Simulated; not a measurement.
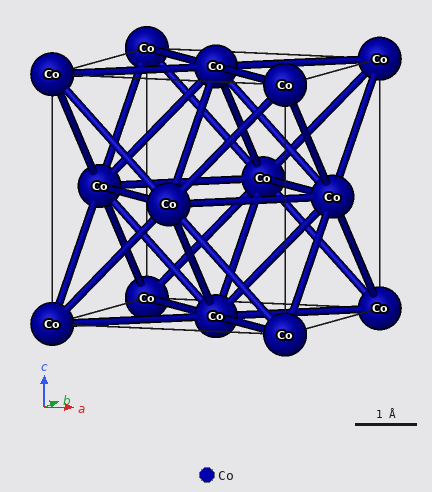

Fig. 1: The structure as given in the input (ball-and-stick view of the cell 4 times as large as that of the calculation, set on its symmetry axes, seen slightly off an axis).

Co: single-point calculation

System: Co (Fm-3m, 1 atom in the cell).
Method: DFT PBE, scalar-relativistic, plane waves, PAW, spin-polarised.

The structure was made by swapping elements on the sites of another compound; it need not be a known phase. It belongs to a series of runs on one base structure; here: Cd -> Co on all its sites. Figures and captions count atoms from 1; the log counts them from 0 in places.

### The program's output
```
Engine: dft, aarch64-unknown-linux-gnu
Pseudopotentials: kind: paw
Pseudopotential: Co, paw, valence charge 17, recommended cutoff 420 eV (normal), Co.paw
Functional definition: PBE
  parameter kappa = 0.804
  parameter beta = 0.06672455060314922
  exchange = pbe_x(kappa = kappa, mu = beta*pi^2/3)
  correlation = pbe_c(beta = beta)
Crystal: 1 atoms, lattice volume = 17.482 Å³
Basis set: ecut = 420 eV, 331 PW (Γ), exchange–correlation on 40×40×40 points (8 copies of the dense FFT grid, shifted against one another)
Bands: 14, of which v1, the nominal top of the filled ones, is band 9 counted from 1 (8 counted from 0)
Symmetry: 48 space group operations
Space group: Fm-3m (ITA 225), of the structure as read, at distance tolerance 2.6e-5 Å
Magnetic group: BNS 225.116 (UNI 1618), of the structure as read, at distance tolerance 2.6e-5 Å
k-points: 29 of 512
Non-local potential: Co, projectors of the file, l = 0: 3, l = 1: 2, l = 2: 3, l = 3: 1
PAW form: soft (Blöchl's): semilocal exchange-correlation on the pseudo side does not see the compensation charge
PAW one-centre angular grid: Co, 590 points (default); XC on 64 Gauss nodes
Initial density: superposition of atomic densities (chi_scale 0.1, normalization cell)
Starting moments: Σ|m| = 3 μB on 1 of 1 site
Initial wavefunctions: pseudopotential atomic-orbital guess
Functional: x = pbe(κ = 0.804, μ = 0.2195149727645171), c = pbe(β = 0.06672455060314922)
iter 1 solved again at ethr=8.48e-4 eV; its pass at ethr=3.10e-3 eV (dr2=1.44e-1 eV) is discarded
SCF iter   1: F=—  HF=-5124.956689 eV  |F-HF|=—  |Δ(HF+E_count)|=         —  Δρ=7.63e-2 (↑4.75e-2 ↓7.63e-2)  dr2=1.44e-1  dr2_m=5.98e-1  M=2.119 μB ∫|m|=2.234 μB  β_m=0.30  ethr=8.48e-4  ⟨swp⟩=1.0  Hψ=5277  notcnv=0
Mixer restart at iter 1: flushing history
preconditioner: auto → none  [metal: Δε(μ)=0.065 eV  Ē_g=11.766 eV  σ=0.100 eV  W_gap=0.35  n_scr=8 (ndim 8)  ℏωp=26.6 eV  f_vac=0.000  D(μ)=2.17/eV (n_scr^D=26)  sad-step TF]
spin-set hold released at iteration 1 (the charge has settled, or the pull on large starting moments outlasts its swing): the magnetisation degrees of freedom join the quasi-Newton model from the next iteration; the mixer history was flushed
SCF iter   2: F=—  HF=-5124.995995 eV  |F-HF|=—  |Δ(HF+E_count)|=   3.93e-2  Δρ=4.31e-2 (↑4.31e-2 ↓3.99e-2)  dr2=6.76e-3  dr2_m=2.69e-1  M=2.130 μB ∫|m|=2.265 μB  β_m=0.52  ethr=8.48e-4  ⟨swp⟩=2.3  Hψ=1333  notcnv=0
SCF iter   3: F=—  HF=-5125.174184 eV  |F-HF|=—  |Δ(HF+E_count)|=   1.78e-1  Δρ=6.37e-2 (↑1.53e-2 ↓6.37e-2)  dr2=6.12e-1  dr2_m=1.22e-1  M=1.951 μB ∫|m|=2.128 μB  β_m=0.52  ethr=3.98e-5  ⟨swp⟩=2.1  Hψ=1861  notcnv=0  defer=7
SCF iter   4: F=—  HF=-5125.084442 eV  |F-HF|=—  |Δ(HF+E_count)|=   8.97e-2  Δρ=5.10e-3 (↑1.84e-3 ↓5.10e-3)  dr2=1.13e-3  dr2_m=1.00e-3  M=2.010 μB ∫|m|=2.217 μB  β_m=0.69  ethr=3.98e-5  ⟨swp⟩=2.2  Hψ=1790  notcnv=0  defer=29
SCF iter   5: F=—  HF=-5125.088335 eV  |F-HF|=—  |Δ(HF+E_count)|=   3.89e-3  Δρ=4.79e-3 (↑1.17e-3 ↓4.79e-3)  dr2=2.48e-3  dr2_m=7.21e-4  M=2.014 μB ∫|m|=2.226 μB  β_m=0.84  ethr=6.67e-6  ⟨swp⟩=2.0  Hψ=1601  notcnv=0  defer=28
SCF iter   6: F=—  HF=-5125.090895 eV  |F-HF|=—  |Δ(HF+E_count)|=   2.56e-3  Δρ=1.55e-3 (↑1.96e-4 ↓1.55e-3)  dr2=2.68e-4  dr2_m=9.27e-5  M=2.010 μB ∫|m|=2.223 μB  β_m=0.83  ethr=6.67e-6  ⟨swp⟩=2.0  Hψ=1300  notcnv=0  defer=28
SCF iter   7: F=—  HF=-5125.091220 eV  |F-HF|=—  |Δ(HF+E_count)|=   3.25e-4  Δρ=2.38e-3 (↑8.80e-4 ↓2.38e-3)  dr2=1.15e-3  dr2_m=9.68e-5  M=2.007 μB ∫|m|=2.219 μB  β_m=0.92  ethr=1.58e-6  ⟨swp⟩=2.8  Hψ=1286  notcnv=0  defer=28
SCF iter   8: F=—  HF=-5125.091089 eV  |F-HF|=—  |Δ(HF+E_count)|=   1.32e-4  Δρ=1.13e-4 (↑1.13e-4 ↓1.01e-4)  dr2=2.87e-7  dr2_m=1.69e-6  M=2.010 μB ∫|m|=2.222 μB  β_m=0.96  ethr=1.58e-6  ⟨swp⟩=2.0  Hψ=1031  notcnv=0  defer=28
SCF iter   9: F=—  HF=-5125.091090 eV  |F-HF|=—  |Δ(HF+E_count)|=   1.54e-6  Δρ=3.23e-5 (↑3.23e-5 ↓1.69e-5)  dr2=3.72e-8  dr2_m=7.53e-8  M=2.010 μB ∫|m|=2.221 μB  β_m=0.98  ethr=5.88e-10  ⟨swp⟩=7.6  Hψ=3913  notcnv=0
iter 10 met the thresholds in force, and the SCF goes on: an eigenvalue changes by 0.65 meV, over its tolerance of 0.50 meV (output.eigenvalues, Limitations)
SCF iter  10: F=-5125.091091 eV  HF=-5125.091091 eV  |F-HF|=6.17e-9  |Δ(HF+E_count)|=   1.11e-7  Δρ=1.67e-5 (↑2.29e-6 ↓1.67e-5)  dr2=2.14e-8  dr2_m=1.15e-8  M=2.010 μB ∫|m|=2.221 μB  β_m=0.98  ethr=2.19e-10  ⟨swp⟩=2.4  Hψ=2760  notcnv=0
SCF iter  11: F=-5125.091091 eV  HF=-5125.091091 eV  |F-HF|=2.18e-11  |Δ(HF+E_count)|=   9.33e-9  Δρ=6.81e-7 (↑6.81e-7 ↓5.51e-7)  dr2=2.92e-11  dr2_m=1.31e-11  M=2.010 μB ∫|m|=2.221 μB  ethr=1.26e-10  ⟨swp⟩=2.1  Hψ=2489  notcnv=0
SCF 1 converged in 11 iterations: F = -5125.091091 eV  dr2 = 2.92e-11
  greatest PAW one-centre occupation: 1.002 electrons in one spin orbital (limit 2), on the Co atom at site 0 (counted from 0), in its partial waves of l = 1
```

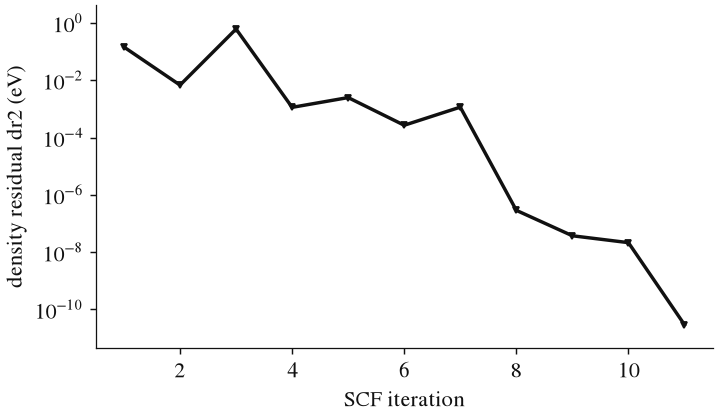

Fig. 2: Convergence of the self-consistent field: density residual dr2 against the SCF iteration. The residual falls unevenly and jumps up by a factor of two or more 3 times on the way down.

```
SCF converged after 11 iterations
an eigenvalue changed by more than its tolerance at an iteration that met the thresholds in force, so the SCF went on 1 time: the last check found none over its tolerance
Magnetization: 2.0099 μB (9.5050 up, 7.4950 down)
Absolute magnetization: 2.2209 μB (∫|ρ↑−ρ↓|, with the PAW one-centre terms)
Spin contamination: 0.0584 ħ² per cell (⟨S²⟩ above its minimum at these occupations)
Per-site moments (μB) at R_I (Å): [(2.1003621804322137, 1.201696144235996)]
Free energy (F): -5125.091091 eV
Harris-Foulkes:  -5125.091091 eV  (|F-HF|=2.18e-11)
Internal energy: -5125.081179 eV  (E = F + TS)
E sigma→0 (E₀):  -5125.086135 eV
Entropy (-TS):   -0.009911 eV (-9.911 meV/atom)
Fermi energy:    10.296227 eV
--- Per-component energies (eV) ---
  E_band       = -382.763079
  E_kinetic    = 443.166703
  E_local      = -3485.853449  (includes V_loc(G=0)·N_el)
  E_nonlocal   = 459.281573
  E_hartree    = 1445.280070
  E_xc         = -154.433507
  E_vxc        = -198.940610  (∫ρ·V_xc dr)
  E_paw        = -1516.940394  (= ΣΔE_a)
  E_vpaw       = -490.977352  (= ΣTr[D̂ρ^β])
  E_aug_tail   = 0.000064  (compensation charges beyond the density's cutoff)
  E_ewald      = -2315.582238
  E_smearing   = -0.009911  (= −TS)
  E_closure    = 0.000000  (closes the sum)
  Σ components = -5125.091091   (vs F -5125.091091, Δ=0.00e0)
--- Forces (eV/Å), atoms counted from 1 ---
  atom   1  Co    -0.00000000     0.00000000     0.00000000
  max |Σ_I F_I| component: 2.05e-31 eV/Å
--- Stress (GPa, compression-positive) ---
      -30.970001       0.000000       0.000000
        0.000000     -30.970001       0.000000
       -0.000000      -0.000000     -30.970001
  P = ⅓ Tr σ = -30.9700 GPa (-309.700 kbar)
--- Band table (eV; the first three rows and the last of 58) ---
  k-point 0 ↑: bands = ["-85.9547", "-49.1820", "-49.1820", "-49.1820", "3.6331", "7.9076", "7.9076", "7.9076", "8.1105", "8.1105", "29.1738", "29.9816", "29.9816", "29.9816"]
  k-point 1 ↑: bands = ["-85.9539", "-49.1894", "-49.1831", "-49.1831", "4.0664", "7.8447", "7.9489", "7.9489", "8.1168", "8.1168", "25.3530", "29.1055", "29.1055", "29.3191"]
  k-point 2 ↑: bands = ["-85.9519", "-49.2072", "-49.1859", "-49.1859", "5.2547", "7.8074", "7.8573", "7.8573", "8.3344", "8.3344", "20.2542", "28.1089", "28.1089", "28.8942"]
  k-point 28 ↓: bands = ["-83.4609", "-46.7860", "-46.7860", "-46.7701", "8.9363", "9.1362", "9.1362", "10.6289", "10.9115", "15.9099", "15.9099", "17.3536", "17.8190", "33.0025"]
--- Löwdin populations: 1 site ---
  site symbol       q [e]    m [muB]
     0     Co     16.7513     2.1003
  spilling = 0.014628 (of n_electrons = 17.000000)
```

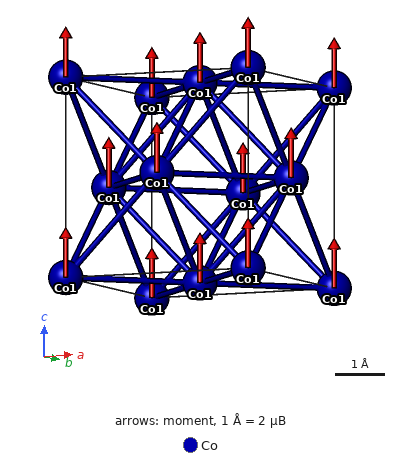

Fig. 3: Magnetic moments of the sites as red arrows (ball-and-stick view of the cell 4 times as large as that of the calculation, set on its symmetry axes, seen at an oblique angle; atoms are numbered from 1 in the order of the input); small moments hardly show. The run is collinear, so the axis drawn is arbitrary. Site moments: Co1 (2.10 μB). They are counted near the atoms and needn't add up to the moment of the cell.

The run was set up as follows.

### The input
```yaml
crystal:
  lattice:
    - [0.0, 2.0599454364, 2.0599454364]
    - [2.0599454364, 0.0, 2.0599454364]
    - [2.0599454364, 2.0599454364, 0.0]
  atoms:
    - { symbol: Co, position: [0.0, 0.0, 0.0], spin: 3.0 }
basis:
  ecutwfc: 420
kpoints:
  mp_grid: { grid: [8, 8, 8] }
hamiltonian:
  xc: pbe
scf:
  occupations: { method: gaussian, width: 0.1 }
  lower_state_search: "off"
output:
  forces: true
  stress: true
  eigenvalues: true
  populations: true
magnetization:
  spin_polarized: true
```

Launch command:
```bash
dft run input.yaml --threads 1 --pin off --max-ram 2560MiB --backend cpu --events-out ev --progress --plain --runs-dir out
```

### Key numbers

| quantity | value |
| --- | --- |
| outcome | converged |
| space group (tolerance 0.01 Å) | Fm-3m (225) |
| electrons treated | 17 |
| free energy | −5125.0911 eV |
| Fermi energy | 10.296 eV |
| gap on the k-point mesh | none (metallic) |
| net moment of the cell | 2.01 μB |
| integrated absolute moment | 2.22 μB |
| pressure | −30.97 GPa |
| largest force (length of the vector) | under 0.001 eV/Å |
| hardware | 1 thread of Arm Neoverse V2, 240 GiB of memory available, shared host |
| wall time | 1.7 s |
| peak memory | 0.3 GiB |

### Remarks

The cell is under a tension of 31 GPa at this level, so it is not at its volume of zero pressure.
